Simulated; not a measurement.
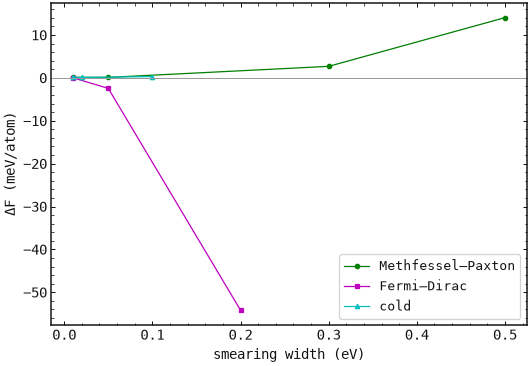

Free energy against smearing width for several smearing schemes.
- system: AlNi₃ (Fm-3m, 4 atoms in the cell)
- method: DFT r2SCAN, scalar-relativistic, plane waves, PAW; cutoff 500 eV, 14×14×14 k-mesh, no spin polarisation
ΔF is counted from the tetrahedron result.

How far does each scheme shift the free energy at its largest width?

Answer. Methfessel–Paxton smearing: 14 meV/atom at 0.5 eV. Fermi–Dirac smearing: −54 meV/atom at 0.2 eV. Cold smearing: within 1 meV/atom of zero at 0.1 eV. Plain smearing lowers the free energy by a term of second order in the width; Methfessel–Paxton and cold smearing are built to cancel that term.

Run times: 11 timed runs behind this (r2SCAN single point; inputs of 4 atoms) needed 20 to 26 s of wall time each (median 22 s), on one thread of virtual AMD Turin (Zen 5). The hosts were shared with other jobs. The program was a development build.
